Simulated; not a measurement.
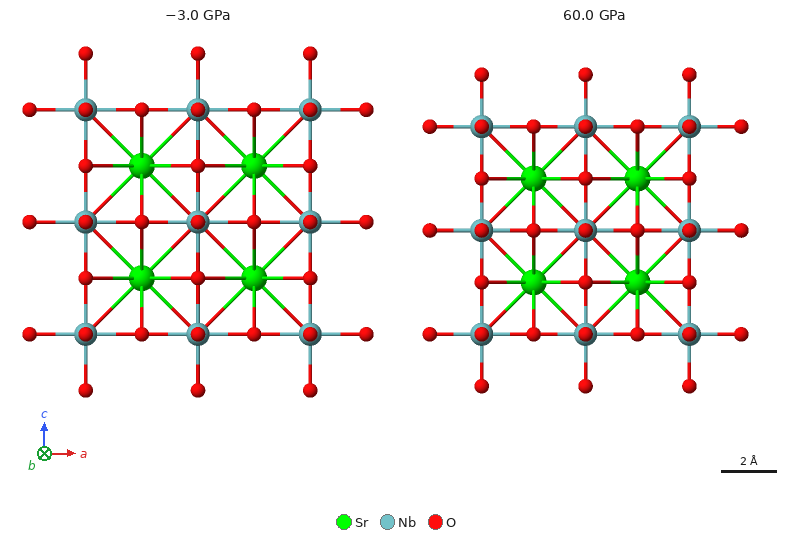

A crystal of SrNbO$_{3}$ (set up in Pm-3m), relaxed (cell and atoms) at several target pressures. The picture shows the first and the last member. The picture is a ball-and-stick view of the cell of the calculation, repeated 2 × 1 × 2 with one cell outlined, seen along the b axis.

Computed with an electronic-structure code: DFT PBE, scalar-relativistic, plane waves, PAW. Settings: plane-wave cutoff 420 eV; k-point mesh 10 × 10 × 10; occupations gaussian; smearing width 0.1 eV; no spin polarisation; cell and atoms relaxed; force threshold 0.008 eV/Å.

| pressure (GPa) | volume (Å³/atom) | a (Å) |
| --- | --- | --- |
| −3.0 | 13.651 | 4.087 |
| 0.0 | 13.405 | 4.062 |
| 3.0 | 13.176 | 4.039 |
| 8.0 | 12.854 | 4.006 |
| 15.0 | 12.452 | 3.963 |
| 30.0 | ? | ? |
| 60.0 | 10.803 | 3.780 |

Q: Fill in the missing row.

A: Murnaghan's form V = V₀(1 + B′P/B₀)^(−1/B′), with V₀ = 13.405 Å³ from the row at zero pressure, fits the other rows with B₀ = 174 GPa and B′ = 4.06 (largest miss 0.007 Å³). At 30.0 GPa it gives 13.405 × (1 + 4.06 × 30.0/174)^(−1/4.06) = 11.763 Å³ per atom. The calculation gives 11.768 Å³/atom (a = 3.889 Å). The estimate is 0.005 Å³/atom too low. From the first member to the last: Nb–Sr 3.539 → 3.274 Å, O–Sr 2.890 → 2.673 Å, Nb–O 2.043 → 1.890 Å.

The whole series:

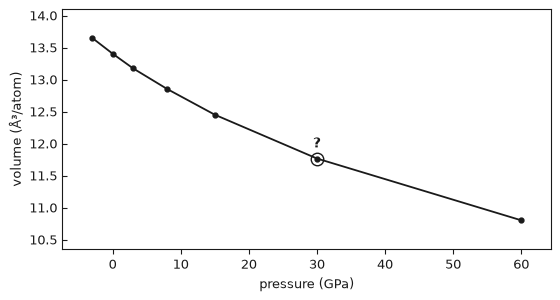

Cost: 7 of the runs behind this (inputs of 5 atoms) took 19 to 27 s of wall time each (median 22 s), on one thread of Arm Neoverse V1 or Arm Neoverse V2. For example: PBE cell relaxation, 20 s. Launch command: `dft run input.yaml --threads 1 --pin off --max-ram 2560MiB --backend cpu --events-out ev --progress --plain --runs-dir out`. The hosts were shared, so the times are rough. The program was a development build.
